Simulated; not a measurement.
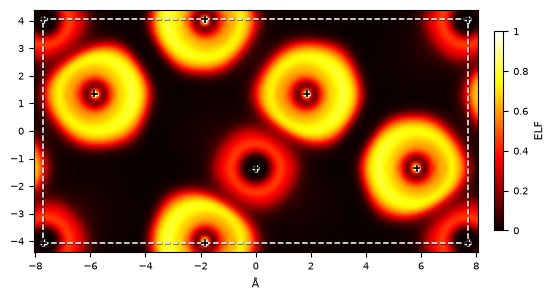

The ELF on a plane through atoms (crosses mark nuclei in the plane).

Computed with DFT PBE, scalar-relativistic, plane waves, PAW.

Candidates:
A. VBiO₄, a = 7.40 Å, b = 7.40 Å, c = 6.47 Å, α = 90.00°, β = 90.00°, γ = 90.00°. Space group I4₁/amd; computed without spin polarisation.
B. TiO₂, a = 4.64 Å, b = 4.64 Å, c = 2.96 Å, α = 90.00°, β = 90.00°, γ = 90.00°. Space group P4₂/mnm; computed without spin polarisation.
C. PbI₂, a = 4.68 Å, b = 4.68 Å, c = 15.41 Å, α = 90.00°, β = 90.00°, γ = 120.00°. Space group P6₃mc.

Which candidate gave the map?

Answer. Candidate C: PbI₂ on the (110) plane of the conventional cell, which holds Pb and I. Pb–I (3.28 Å): the ELF is about 0.35 at the midpoint and 0.25 at its lowest between the atoms.

Run times: 3 timed runs behind this (PBE cell relaxation; inputs of 6 to 12 atoms) took 19 to 46 s of wall time each, on 2 to 8 threads of various Arm Neoverse and Intel Xeon processors. The hosts were shared with other jobs. The program was a development build.
